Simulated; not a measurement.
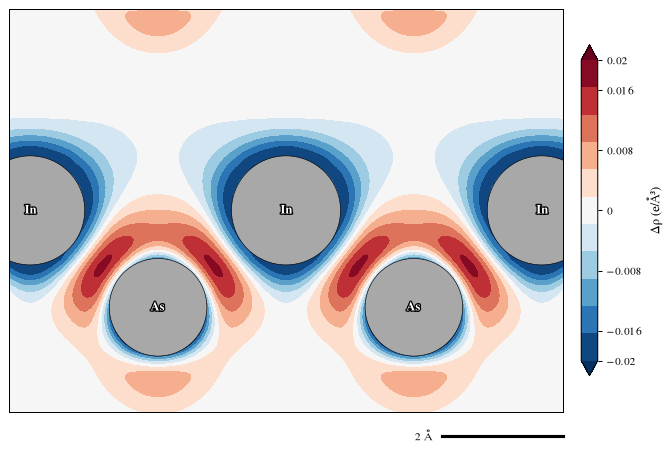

InGaAs2. Difference of the valence pseudo-densities of two functionals at the same geometry, on the (100) plane of the calculation cell: HSE06 less LDA.

Space group P-4m2; a structure from a database of computed crystals, not necessarily the ambient phase.

Both computed with an electronic-structure code (plane waves, PAW), on the same k-point mesh. Grey discs cover the atomic cores.

```
In As Ga
1.0
     4.22500    0.00000    0.00000
     0.00000    4.22500    0.00000
     0.00000    0.00000    5.96215
In As Ga
1 2 1
Direct
  0.00000 0.00000 0.50000
  0.00000 0.50000 0.23152
  0.50000 0.00000 0.76847
  0.50000 0.50000 0.00000
```

Where does the change of functional move the electrons?

Answer. Against LDA, HSE06 gives less density around In (−0.015 e/Å³ on average at 1.1 Å from the nucleus) and a change of +0.012 e/Å³ at the midpoint of In–As.

Of two timed runs behind this (inputs of 4 atoms), the shorter took 8.6 s of wall time and the longer 48 s, on 2 threads of Arm Neoverse V1. The hosts were shared, so the times are rough. The program was a development build.
